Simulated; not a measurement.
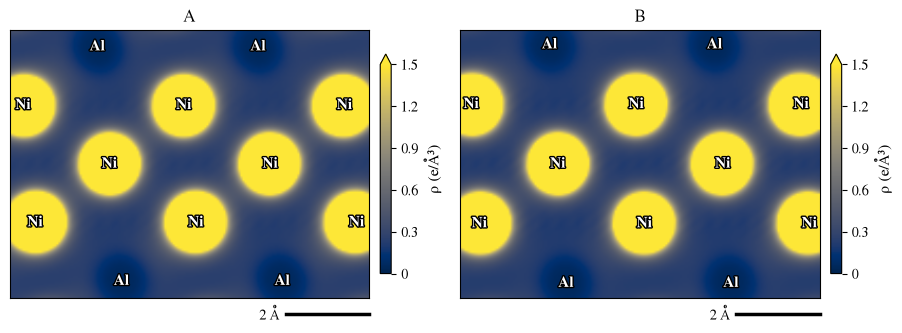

AlNi3. The valence pseudo-density of two cells that differ in size and shape, on the (101̄) plane of each (indices in the axes of the calculation cell), at one length scale and on one colour scale: B has 11.7 Å³ an atom and A 11.1.

All numbers below come from an electronic-structure code, DFT PBEsol, scalar-relativistic, plane waves, PAW.

What changes from the larger cell to the smaller?

Answer. From the larger cell to the smaller, the shortest Ni–Ni contact goes from 2.36 to 2.27 Å, and the density at its midpoint from 0.39 to 0.46 e/Å³; Al–Ni goes from 2.36 to 2.27 Å, and the density at its midpoint from 0.36 to 0.41 e/Å³; the pressure goes from −10 to 0.0 GPa.

PAW datasets: the set soft_1.

Cost: of two timed runs behind this (PBEsol single point; inputs of 4 atoms), the shorter needed 8.8 s of wall time and the longer 9.5 s, on 4 threads of AMD EPYC 7R43 (Zen 3). The hosts were shared, and the program was a development build.
